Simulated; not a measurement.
# Calculations on TiGeSb

Part 1: Relaxation

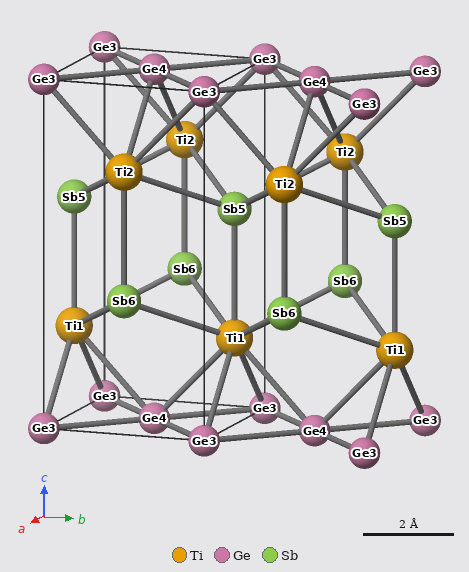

Starting structure of crystalline TiGeSb (set up in P4/nmm). Style: ball-and-stick. Shown: the cell of the calculation, repeated 1 × 2 × 1 with one cell outlined, slightly off an axis.

Case: biaxial strain in the a-b plane of +4.0 %; c and atoms relaxed.

Level of theory: DFT PBEsol, scalar-relativistic, plane waves, PAW.

Input file:
```yaml
crystal:
  lattice:
    - [3.8213118931, 0.0, 0.0]
    - [0.0, 3.8213118931, 0.0]
    - [0.0, 0.0, 7.9502500267]
  atoms:
    - { symbol: Ti, position: [0.5, 0.0, 0.2481655432] }
    - { symbol: Ti, position: [0.0, 0.5, 0.7518344568] }
    - { symbol: Ge, position: [0.0, 0.0, 0.0] }
    - { symbol: Ge, position: [0.5, 0.5, 0.0] }
    - { symbol: Sb, position: [0.5, 0.0, 0.6177288604] }
    - { symbol: Sb, position: [0.0, 0.5, 0.3822711396] }
basis:
  ecutwfc: 420
kpoints:
  mp_grid: { grid: [10, 10, 6] }
hamiltonian:
  xc: pbesol
scf:
  occupations: { method: gaussian, width: 0.1 }
output:
  forces: true
  stress: true
  eigenvalues: true
relax:
  adjacent_minimum: "off"
  f_tol: 0.008
  max_steps: 40
  cell: { stress_tol: 0.015, fix: [a, b, gamma] }
```

Launched with:
```bash
dft run input.yaml --threads 1 --pin off --max-ram 2560MiB --backend cpu --events-out ev --progress --plain --runs-dir out
```

What does the optimiser find from here?

The largest moves relative to the cell, 0.014 Å, are those of Sb5 and Sb6. Sb6 goes along −c. Largest moves by element: Sb 0.014 Å, Ti 0.003 Å. Ge stays in place. The drawn cell changes as follows: a = b unchanged at 3.821 Å, c 7.950 → 8.000 Å (+0.6 %); the volume changes by +0.6 %. Near-neighbour distances that change, for instance: Ti1–Sb5 2.938 → 2.967 Å, Ti1–Ge3 2.746 → 2.758 Å. The space group stays P4/nmm (No. 129). After 3 accepted moves (4 points after the start) the energy has fallen by 0.9 meV per atom. The largest force component goes from 0.13 to 0.00067 eV/Å. Pressure: −4.94 GPa at the start and −5.55 GPa at the end. At 1 point the geometry stayed and the basis and grid were re-selected for the new cell (energy shift of less than 0.05 meV per atom at most each time). Cost: 3 min on 1 thread of Arm Neoverse V1 (shared host), peak memory 0.64 GiB.

Part 2: Relaxation

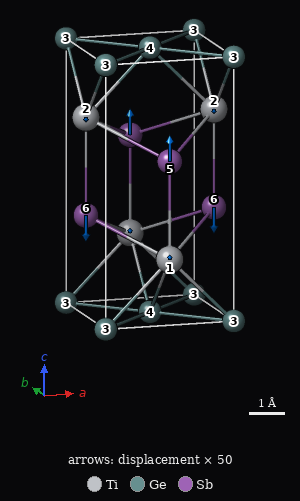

This is a relaxation of solid TiGeSb (set up in P4/nmm). The starting structure is drawn; blue arrows show the displacements (the part carried along by the change of the cell is left out), 50 times their true length.

The picture is a ball-and-stick view of the cell of the calculation, seen slightly off an axis.

Case: biaxial strain in the a-b plane of +6.0 %; c and atoms relaxed.

Theory: DFT PBEsol, scalar-relativistic, plane waves, PAW. Settings: plane-wave cutoff 420 eV; k-point mesh 10 × 10 × 6; occupations gaussian; smearing width 0.1 eV; no spin polarisation; cell relaxed at fixed a, b, gamma; force threshold 0.008 eV/Å; at most 40 steps.

### Which element moves most?

Antimony: up to 0.016 Å, against 0.003 Å for titanium.

### What happened in the run?

After 3 accepted moves (4 points after the start) the energy has fallen by 1.4 meV per atom. The largest force component goes from 0.14 to 0.0001 eV/Å. The pressure goes from −6.58 to −7.41 GPa. The SCF was repeated once at an unchanged geometry on a basis and grid sized afresh for the cell, which shifted the energy by less than 0.05 meV per atom at most. The largest moves relative to the cell, 0.016 Å, are those of Sb5 and Sb6. Sb5 goes along +c. By element the largest moves are Sb 0.016 Å, Ti 0.003 Å. Ge stays in place. Cell: a = b unchanged at 3.895 Å, c 7.853 → 7.922 Å (+0.9 %). Volume +0.9 %. Some distances before and after: Ti1–Sb5 2.913 → 2.952 Å, Ti1–Ge3 2.757 → 2.772 Å. The space group stays P4/nmm (No. 129).

Part 3: A change

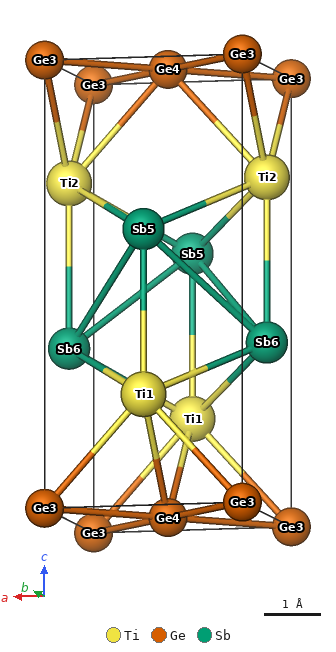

Reference structure: a crystal of TiGeSb (set up in P4/nmm). The picture is a ball-and-stick view of the cell of the calculation, seen from a free direction.

The calculation used DFT PBEsol, scalar-relativistic, plane waves, PAW. Set-up: plane-wave cutoff 420 eV; k-point mesh 10 × 10 × 6; occupations gaussian; smearing width 0.1 eV; no spin polarisation.

Now this is done to it. Biaxial strain in the a–b plane, −4.0 %, is applied. The c axis and the atoms are relaxed.

What does the calculation give for the changed structure?

It costs 52.8 meV per atom. The pressure goes from 0.0 to 8.3 GPa. The principal stresses (compression positive) are 0.0 GPa along c and 12.4 GPa across it. The volume changes by −5.9 %, with a = b 3.674 → 3.527 Å (−4.0 %), c 8.146 → 8.317 Å (+2.1 %). The largest moves relative to the cell, 0.024 Å, are those of Sb5 and Sb6. Sb5 goes along −c. By element the largest moves are Sb 0.024 Å, Ti 0.017 Å. Ge stays in place. Among the bonded contacts that change: Ge–Ge 2.598 → 2.494 Å, Sb–Sb 3.215 → 3.127 Å, Sb–Ti 2.825 → 2.757 Å, Sb–Ti 3.002 → 3.059 Å. The space group stays P4/nmm (No. 129).

The changed structure in the same view:

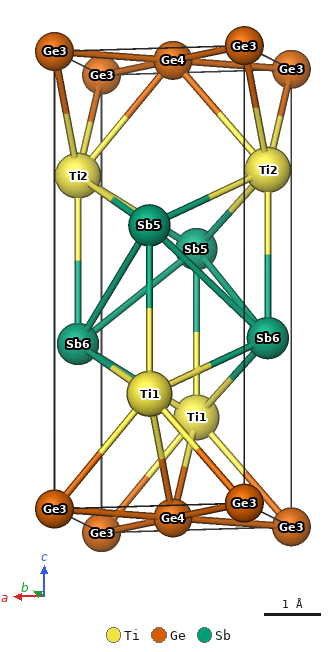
